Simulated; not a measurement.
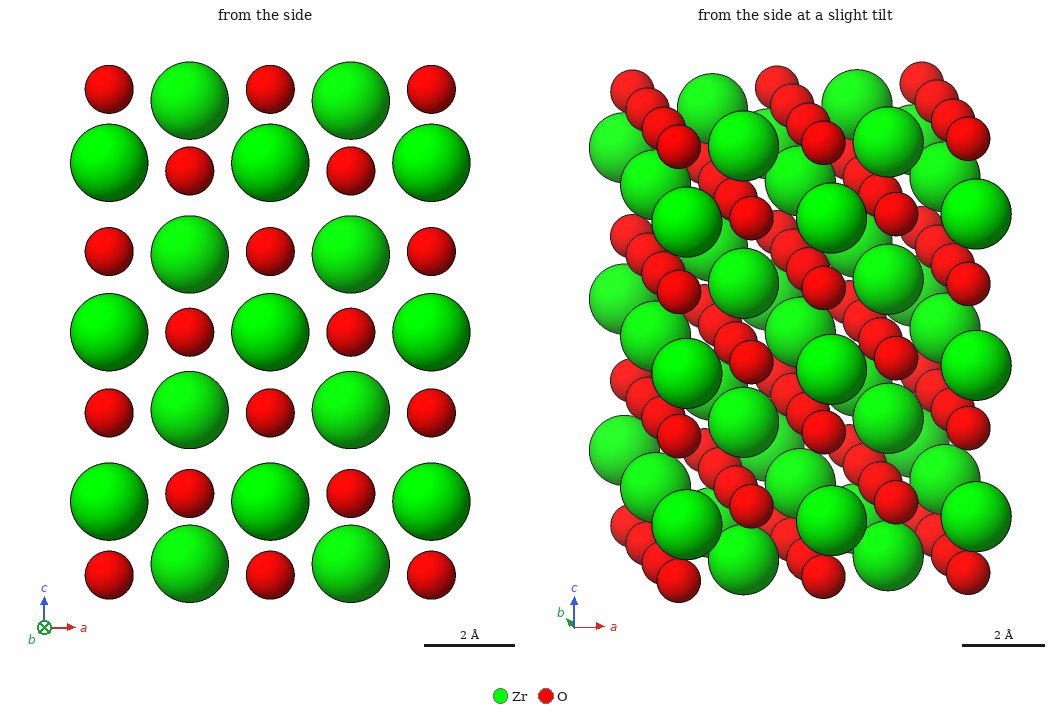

A spheres-only picture of a periodic slab, seen from the side and from the side at a slight tilt. The surface normal points up in side views; the vacuum is left out. 2×2 cells are drawn in the plane, with atoms at the edges repeated.

The cell holds 7 Zr, 14 O. The slab was cut from bulk ZrO2 (Fm-3m).

With which atoms do the two faces end?

Answer. The top face ends in O and Zr, the bottom face in O and Zr. The two faces are alike.

What is its extent along the surface normal?

Answer. About 11 Å from the lowest to the highest atom.

Count the planes and say what each contains, starting at the top.

Answer. Seven planes: ZrO2 / ZrO2 / ZrO2 / ZrO2 / ZrO2 / ZrO2 / ZrO2.

Which (hkl) is this?

Answer. (1 1 0).

Run with an electronic-structure code, DFT r2SCAN, scalar-relativistic, plane waves, PAW and these settings: a cutoff energy of 500 eV, a 7×5×1 k-point grid, Gaussian smearing of 0.05 eV, no spin polarisation.

Place the band edges on the vacuum scale of the top face.

Answer. The valence edge lies 5.13 eV below it (ionisation potential) and the conduction edge 1.75 eV (electron affinity). These are Kohn-Sham band edges, only estimates of the true removal and addition energies, and on cut faces they can belong to dangling-bond states in place of the bulk bands.

The model was built from a structure based on an entry of the Crystallography Open Database, from which, or from its relaxed cell, a slab was cut. The atoms were relaxed in a fixed cell with DFT r2SCAN, scalar-relativistic, plane waves, PAW.

Timing: the r2SCAN relaxation behind this (21 atoms in its input) took 3.5 min of wall time on 2 threads of Intel Xeon 6975P-C (Granite Rapids), with a peak memory of 1.9 GiB. The command was `dft run input.yaml --threads 2 --pin off --max-ram 5120MiB --backend cpu --events-out ev --progress --plain --runs-dir out`. The host was shared, and the program was a development build.
